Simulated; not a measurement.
# CaGe2 (R-3m): convergence with n extra bands

Aim: find how far n extra bands must go before the results for CaGe2 settle, at PBE. This setting moves, with any that are tied to it; all else stays.

Everything below comes from runs of the program. Logs are shortened: lines on timing, memory, paths and dates and some standing lists are left out, and cuts for length are marked.

## (1) The structure

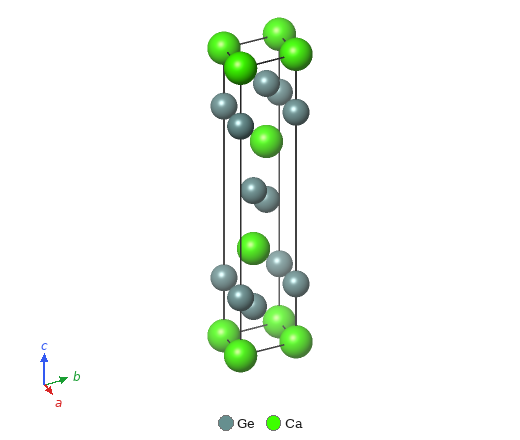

The structure, seen slightly off an axis (germanium teal, calcium green).

The cell comes from a database or a generator and needn't be the stable form of this composition.

## (2) With n extra bands 1

Input file input.yaml:

```yaml
crystal:
  lattice:
    - [1.9876862757, 1.1475912063, 5.24761059]
    - [-1.9876862757, 1.1475912063, 5.24761059]
    - [0.0, -2.2951824126, 5.24761059]
  atoms:
    - { symbol: Ge, position: [0.201476, 0.201476, 0.201476] }
    - { symbol: Ge, position: [0.798524, 0.798524, 0.798524] }
    - { symbol: Ca, position: [0.0, 0.0, 0.0] }
hamiltonian:
  xc: pbe
  pseudopotentials: { kind: nc }
kpoints:
  mp_grid: { grid: [7, 7, 7] }
scf:
  occupations: { method: fermi_dirac, width: 0.1 }
  n_extra_bands: 1
output:
  forces: true
  stress: true
  eigenvalues: true
```

Potentials or basis: NC with PseudoDojo standard (PBE files).

The run is started by

```
$ dft run input.yaml --threads 2 --pin off --max-ram 5632MiB --backend cpu --events-out ev --progress --plain --runs-dir out
```

Wall time 14 s (2 threads of Intel Xeon at 2.50GHz (Skylake/Cascade Lake), shared host); peak memory 0.54 GiB.

Results:

- Free energy: -5915.9969 eV
- Pressure: 1.3 GPa
- Largest force: 0.165 eV/Å
- Band gap on the k mesh: none (metal or under the smearing width)

## (3) With n extra bands 2

input.yaml: that of step 2 with these lines changed.

```diff
@@ -16,3 +16,3 @@
   occupations: { method: fermi_dirac, width: 0.1 }
-  n_extra_bands: 1
+  n_extra_bands: 2
 output:
```

Potentials or basis: NC with PseudoDojo standard (PBE files).

The run is started by

```
$ dft run input.yaml --threads 2 --pin off --max-ram 5632MiB --backend cpu --events-out ev --progress --plain --runs-dir out
```

Run time: 14 s. Hardware: 2 threads of Intel Xeon at 2.50GHz (Skylake/Cascade Lake), shared host; peak memory 0.54 GiB.

What came out:

```yaml
Free_energy: -5915.9969 eV
Pressure: 1.3 GPa
Largest_force: 0.165 eV/Å
Band_gap_on_the_k_mesh: none (metal or under the smearing width)
```

## (4) With n extra bands 4

input.yaml: that of step 3 with these lines changed.

```diff
@@ -16,3 +16,3 @@
   occupations: { method: fermi_dirac, width: 0.1 }
-  n_extra_bands: 2
+  n_extra_bands: 4
 output:
```

The run is started by

```
$ dft run input.yaml --threads 2 --pin off --max-ram 5632MiB --backend cpu --events-out ev --progress --plain --runs-dir out
```

It took 13 s on 2 threads of Intel Xeon at 2.50GHz (Skylake/Cascade Lake), shared host; peak memory 0.55 GiB.

Results:

```yaml
Free_energy: -5915.9969 eV
Pressure: 1.3 GPa
Largest_force: 0.165 eV/Å
Band_gap_on_the_k_mesh: none (metal or under the smearing width)
```

## (5) With n extra bands 8

input.yaml: that of step 4 with these lines changed.

```diff
@@ -16,3 +16,3 @@
   occupations: { method: fermi_dirac, width: 0.1 }
-  n_extra_bands: 4
+  n_extra_bands: 8
 output:
```

The run is started by

```
$ dft run input.yaml --threads 2 --pin off --max-ram 5632MiB --backend cpu --events-out ev --progress --plain --runs-dir out
```

Wall time 14 s (2 threads of Intel Xeon at 2.50GHz (Skylake/Cascade Lake), shared host); peak memory 0.56 GiB.

It converged, with:

```yaml
Free_energy: -5915.9969 eV
Pressure: 1.3 GPa
Largest_force: 0.165 eV/Å
Band_gap_on_the_k_mesh: none (metal or under the smearing width)
```

## (6) With n extra bands 16

input.yaml: that of step 5 with these lines changed.

```diff
@@ -16,3 +16,3 @@
   occupations: { method: fermi_dirac, width: 0.1 }
-  n_extra_bands: 8
+  n_extra_bands: 16
 output:
```

Potentials or basis: NC with PseudoDojo standard (PBE files).

The run is started by

```
$ dft run input.yaml --threads 2 --pin off --max-ram 5632MiB --backend cpu --events-out ev --progress --plain --runs-dir out
```

Wall time 15 s (2 threads of Intel Xeon at 2.50GHz (Skylake/Cascade Lake), shared host); peak memory 0.6 GiB.

It converged, with:

```
Free energy            : -5915.9969 eV
Pressure               : 1.3 GPa
Largest force          : 0.165 eV/Å
Band gap on the k mesh : none (metal or under the smearing width)
```

## (7) With n extra bands 32

input.yaml: that of step 6 with these lines changed.

```diff
@@ -16,3 +16,3 @@
   occupations: { method: fermi_dirac, width: 0.1 }
-  n_extra_bands: 16
+  n_extra_bands: 32
 output:
```

Potentials or basis: NC with PseudoDojo standard (PBE files).

The run is started by

```
$ dft run input.yaml --threads 2 --pin off --max-ram 5632MiB --backend cpu --events-out ev --progress --plain --runs-dir out
```

Log:

```text
Warning: RAYON_NUM_THREADS=2 ignored (pool sized by the plan → 2); use --threads N
basis.fft_grid_basis auto: the FFT boxes are laid along the combinations [[1, 0, -1], [0, 1, -1], [0, 0, 1]] of the cell's own vectors, 3.975, 3.975 and 5.728 Å long. The dense box has 45×45×64 points. Along the cell's own vectors, as sized, it would have 64×64×64, 2.02 times as many. Of the 12 symmetry operations that the crystal satisfies within crystal.symmetry.tolerance (time reversal apart; of a slab, those that keep its plane) the dense box along the cell's own vectors carries 12, and the one as laid loses 8 of those. basis.fft_grid_basis: typed keeps the cell's own vectors: state it where this run's energies or levels are differenced outside the engine with another run's, or held beside a run that keeps those vectors.
scf.n_extra_bands = 32 over 19 filled bands (N_el = 38.0): the run solves 51 bands
Engine: dft, x86_64-unknown-linux-gnu
Pseudopotentials: kind: nc
Pseudopotential: Ge, nc, valence charge 14, recommended cutoff 1061.244064 eV (normal), Ge.nc.paw
Pseudopotential: Ca, nc, valence charge 10, recommended cutoff 925.187132 eV (normal), Ca.nc.paw (PseudoDojo's, or run here from an input of PseudoDojo's: the run reads no file of this project's for it)
Functional definition: PBE
  parameter kappa = 0.804
  parameter beta = 0.06672455060314922
  exchange = pbe_x(kappa = kappa, mu = beta*pi^2/3)
  correlation = pbe_c(beta = beta)
[... 34 lines left out ...]
  E_hartree    = 1804.714307
  E_xc         = -1388.403313
  E_vxc        = -982.631402  (∫ρ·V_xc dr)
  E_ewald      = -3308.405907
  E_smearing   = -0.018020  (= −TS)
  E_closure    = -0.000000  (closes the sum)
  Σ components = -5915.996857   (vs F -5915.996857, Δ=0.00e0)
--- Forces (eV/Å), atoms counted from 1 ---
  atom   1  Ge     0.00000000    -0.00000000     0.16529953
  atom   2  Ge    -0.00000000     0.00000000    -0.16529953
  atom   3  Ca     0.00000000     0.00000000    -0.00000000
  max |Σ_I F_I| component: 2.78e-17 eV/Å
--- Stress (GPa, compression-positive) ---
        1.419071      -0.000000      -0.000000
       -0.000000       1.419071      -0.000000
       -0.000000      -0.000000       1.075228
  P = ⅓ Tr σ = 1.3045 GPa (13.045 kbar)
--- Band table (eV; the first three rows and the last of 44) ---
  k-point 0: bands = ["-31.9362", "-15.2142", "-15.2142", "-15.1535", "-15.1535", "-15.0776", "-15.0196", "-15.0123", "-15.0123", "-14.9622", "-14.9622", "-12.9667", "-12.9261", "-12.9261", "-2.2869", "4.3694", "6.9296", "8.5741", "8.5741", "10.4744", "12.2263", "12.2263", "12.6559", "12.6559", "13.6104", "13.9552", "13.9552", "15.7758", "17.1112", "17.1954", "17.1954", "17.7214", "21.1124", "21.1124", "22.1996", "25.1083", "25.1083", "25.2812", "26.7861", "26.7861", "27.8099", "28.1933", "28.1933", "28.2895", "29.6534", "30.4871", "30.4871", "34.1715", "35.9633", "35.9633", "36.0887"]
  k-point 1: bands = ["-31.9347", "-15.2157", "-15.2088", "-15.1479", "-15.1435", "-15.0772", "-15.0299", "-15.0186", "-15.0120", "-14.9646", "-14.9623", "-12.9625", "-12.9464", "-12.9304", "-2.0461", "4.1621", "7.1659", "7.4203", "8.2225", "11.0708", "11.5546", "11.9776", "12.7852", "13.5611", "13.7002", "13.7036", "13.9876", "15.7167", "16.9915", "17.0632", "17.9767", "19.3492", "21.4746", "21.7162", "22.6555", "23.3158", "25.1514", "25.2698", "26.2797", "26.4150", "26.7531", "27.9868", "28.4255", "29.8873", "31.1367", "31.6487", "32.0660", "32.0863", "32.3272", "35.6275", "36.2494"]
  k-point 2: bands = ["-31.9313", "-15.2169", "-15.1925", "-15.1390", "-15.1203", "-15.0752", "-15.0532", "-15.0351", "-15.0094", "-14.9728", "-14.9629", "-12.9918", "-12.9530", "-12.9402", "-1.3577", "3.2730", "6.4228", "7.5974", "7.8383", "9.9610", "10.7876", "12.3170", "13.0123", "13.5047", "13.8894", "14.1183", "14.6477", "16.7558", "16.8132", "17.4969", "19.5224", "20.2297", "22.2532", "22.4248", "22.8913", "24.2242", "24.6610", "25.1417", "25.9829", "26.2703", "26.5580", "27.6087", "27.9710", "29.0101", "29.6469", "31.8220", "33.0270", "34.1893", "34.6893", "35.1134", "35.2538"]
  k-point 43: bands = ["-31.9346", "-15.2154", "-15.2085", "-15.1474", "-15.1419", "-15.0756", "-15.0306", "-15.0196", "-15.0123", "-14.9647", "-14.9624", "-12.9752", "-12.9476", "-12.9321", "-1.7824", "3.1290", "6.9384", "8.5468", "9.6308", "10.7210", "11.0306", "11.2618", "12.2569", "12.8173", "13.0783", "14.1034", "14.7970", "16.8785", "17.5232", "18.3702", "18.9801", "19.0363", "19.8488", "21.2551", "22.1063", "22.1790", "23.0935", "23.3172", "25.4027", "25.9399", "27.7752", "29.8509", "30.7207", "31.1330", "31.9690", "32.5613", "34.2414", "34.5885", "35.2450", "35.4055", "36.3890"]
```

Wall time 18 s (2 threads of Intel Xeon at 2.50GHz (Skylake/Cascade Lake), shared host); peak memory 0.69 GiB.

Results:

```
Free energy            : -5915.9969 eV
Pressure               : 1.3 GPa
Largest force          : 0.165 eV/Å
Band gap on the k mesh : none (metal or under the smearing width)
```

## (8) Summary

```
n extra bands  energy less the tightest run, at zero smearing (meV/atom)  SCF cycles  CPU time (s)  peak memory (GiB)
            1                                                       0.00           9            27               0.54
            2                                                       0.00           9            28               0.54
            4                                                       0.00           9            25               0.55
            8                                                       0.00           9            26               0.56
           16                                                       0.00           9            28                0.6
           32                                                       0.00           9            35               0.69
```

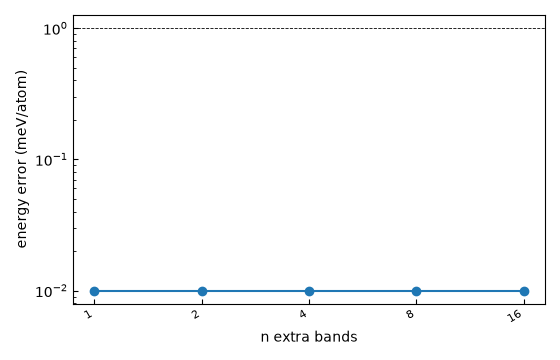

Size of the energy error against the tightest run, which is left out; errors under 0.01 meV/atom are drawn at 0.01, and the dashed line marks 1 meV/atom.

Against the tightest run, the energy stays within 1 meV/atom from 1 on. The tightest run that finished is the yardstick and may itself not be fully converged.
